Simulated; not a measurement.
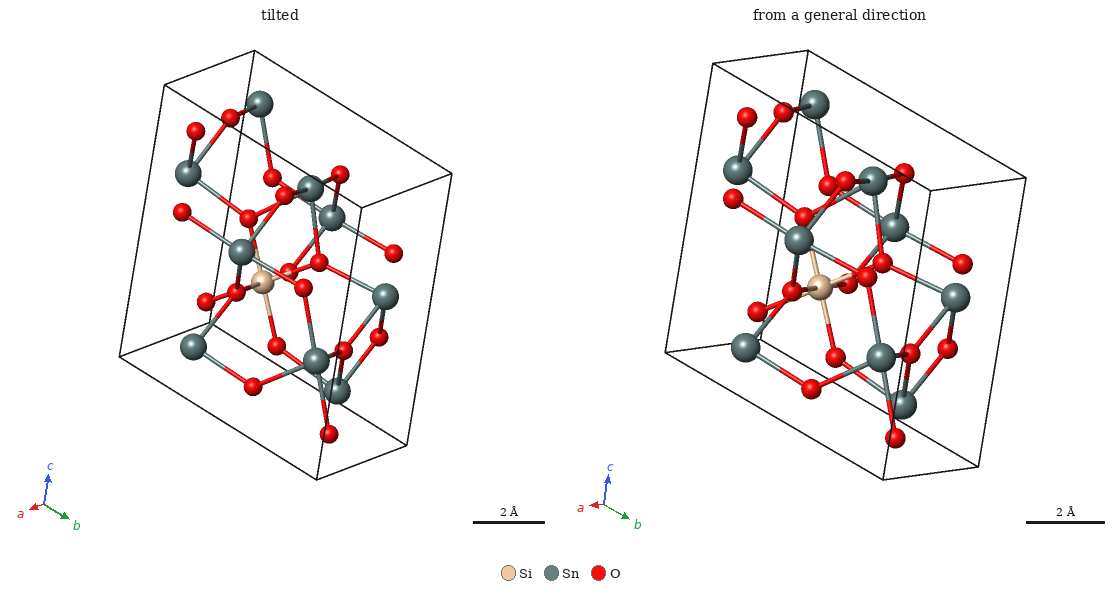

The figure gives a ball-and-stick picture of the atoms, viewed slightly off an axis and from a general direction. The lines enclose the supercell; boundary atoms appear with their images. The host is SnO2, in a cell of 24 sites, and the cell is neutral.

**What imperfection does the supercell contain?**

Silicon on a tin site (a substitutional impurity). It is bonded to six O in a distorted octahedral arrangement at about 1.9 to 2.0 Å.

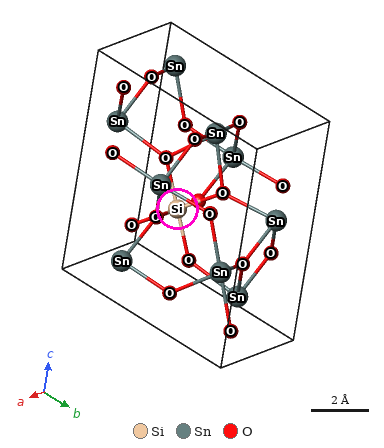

The same cell with a ring at the defect's site.

The atoms were relaxed in the host's cell with the program, DFT PBE, scalar-relativistic, plane waves, PAW.

Time and hardware: the PBE relaxation behind this (24 atoms in its input) took 22 s of wall time on 8 threads of Arm Neoverse V2, with a peak memory of 1.7 GiB. The machine was shared with other jobs. The program was a development build.
